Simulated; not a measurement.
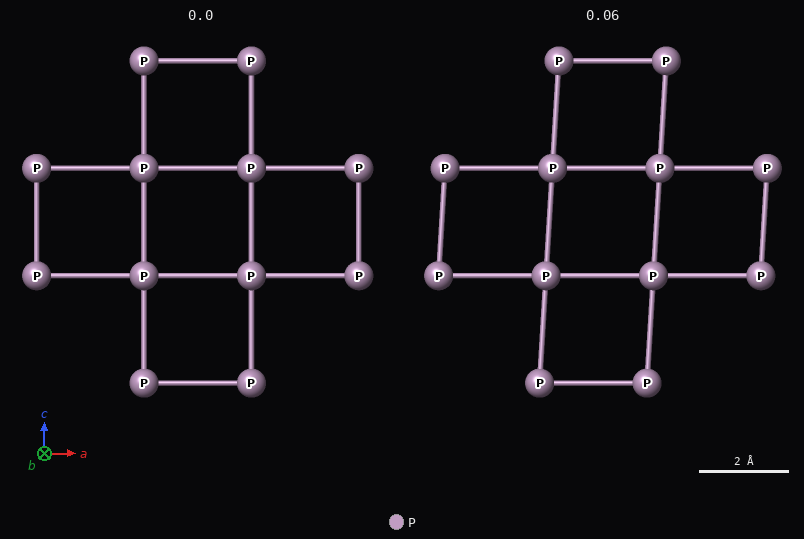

Solid P (set up in Pm-3m), under shear of c along a (cell held, atoms fixed by symmetry), with energies (extrapolated to zero smearing) counted from the relaxed crystal, which is the row at zero. The picture shows the first and the last member. A ball-and-stick model of the cell of the calculation, seen along the b axis.

Computed with an electronic-structure code: DFT r2SCAN, scalar-relativistic, plane waves, PAW. Settings: plane-wave cutoff 500 eV; k-point mesh 22 × 22 × 22; occupations gaussian; smearing width 0.1 eV; no spin polarisation.

```csv
strain,energy (meV/atom),a (Å),c (Å)
0.0,0.00,2.437,2.437
0.01,0.42,2.437,2.437
0.02,1.60,2.437,2.438
0.03,3.59,2.437,2.438
0.04,?,?,?
0.06,14.16,2.437,2.442
```

Estimate the missing row from the others, and compare with the calculation.

A parabola through three neighbouring rows (0.02, 0.03, 0.06) gives, with Lagrange weights, (−0.5000)(1.60) + (1.3333)(3.59) + (0.1667)(14.16) = 6.35 meV/atom. The calculation gives 6.41 meV/atom (a = 2.437 Å, c = 2.439 Å). The estimate is 0.06 meV/atom too low. From the first member to the last: P–P 2.437 → 2.442 Å.

The whole series:

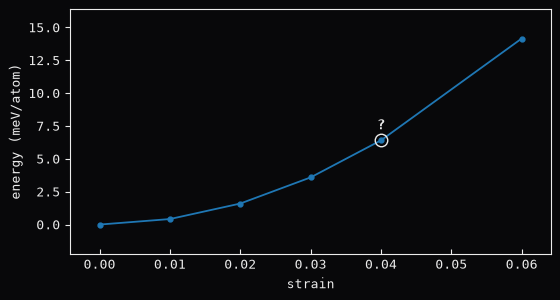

Whether another phase lies lower wasn't checked.

Run times: 6 of the runs behind this (r2SCAN single point) took 6.9 to 53 s of wall time each (median 52 s), on one thread of Arm Neoverse V1. Launch command: `dft run input.yaml --threads 1 --pin off --max-ram 2560MiB --backend cpu --events-out ev --progress --plain --runs-dir out`. The hosts were shared with other jobs. The program was a development build.
